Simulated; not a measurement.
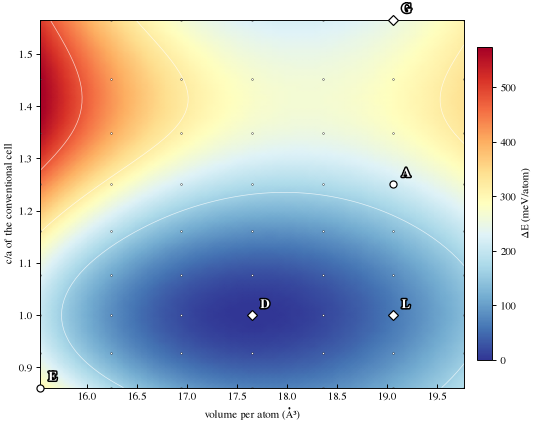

Ta (Im-3m, No. 229; 1 atom in the cell). The energy is mapped over volume and the cell's shape. First axis: volume per atom. Second axis: c/a of the conventional cell. Nothing is relaxed (symmetry fixes all fractional coordinates). The scan uses a 7 × 9 grid. Points are written as (first, second). Energies are in meV/atom, from the lowest grid point. All numbers below come from DFT PBEsol, scalar-relativistic, plane waves, PAW. Settings: cutoff 420 eV, k-mesh 22×22×22, gaussian smearing 0.15 eV, no spin polarisation.

The picture shows a smooth colour map with a few white contour lines, dots at the grid points, lettered points. Between grid points the surface is interpolated.

Rank the lettered points by energy, lowest first.

Answer. D (0 meV/atom), L (62 meV/atom), A (212 meV/atom), G (249 meV/atom), E (307 meV/atom).

Which space group has the cell at each letter?

Answer. A: I4/mmm; D: Im-3m; E: I4/mmm; G: I4/mmm; L: Im-3m.

PAW datasets: the set soft_1.

Timing: the run behind this took 8.1 min of wall time on one thread of Arm Neoverse V2. Command: `dft run input.yaml --threads 1 --pin off --max-ram 2048MiB --backend cpu --events-out ev --progress --plain --runs-dir out`. The host was shared, and the program was a development build.
